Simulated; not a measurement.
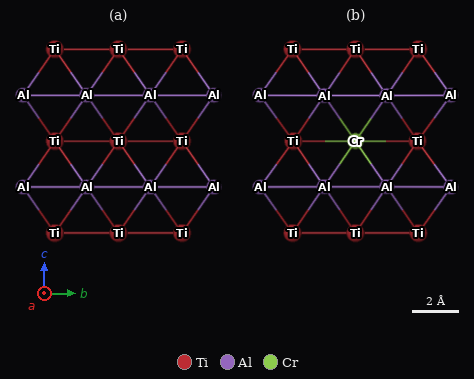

Left: perfect TiAl. Right: the same region with one point defect, after relaxing the atoms in a supercell of 32 sites. The picture is a ball-and-stick view of the atoms within 5.4 Å of one point, in a slice 5.0 Å thick across the line of sight, seen along the a axis.

These are results of an electronic-structure code, DFT PBE, scalar-relativistic, plane waves, PAW, not measurements. (plane-wave cutoff 420 eV; k-point mesh 4 × 4 × 4; occupations gaussian; smearing width 0.1 eV; collinear spin) The cell is small and the k-mesh coarse, so the numbers are rough. The axes drawn are those of the host's conventional cell.

> Which defect is it?

A titanium atom is replaced by chromium.

The charge state of the cell is 0.

> How does the lattice respond?

In the host the Ti atom has 4 Ti at 2.82 Å, 8 Al at 2.85 Å; the Cr atom ends with 4 Ti at 2.76 Å, 8 Al at 2.82 Å. Of the host's atoms, a titanium atom moves furthest from its site, by 0.07 Å. Relaxing the atoms from the host's sites lowers the energy by 0.10 eV. At a tolerance of 0.02 Å the relaxed supercell has space group I4/mmm.

Wall times with 32 atoms in the input, where recorded: PBE single point, 26 s; PBE relaxation, 9.9 min. They ran on 4 threads of Arm Neoverse V1. The times give a sense of scale, and aren't a controlled comparison. The machines were shared, and the program was a development build.
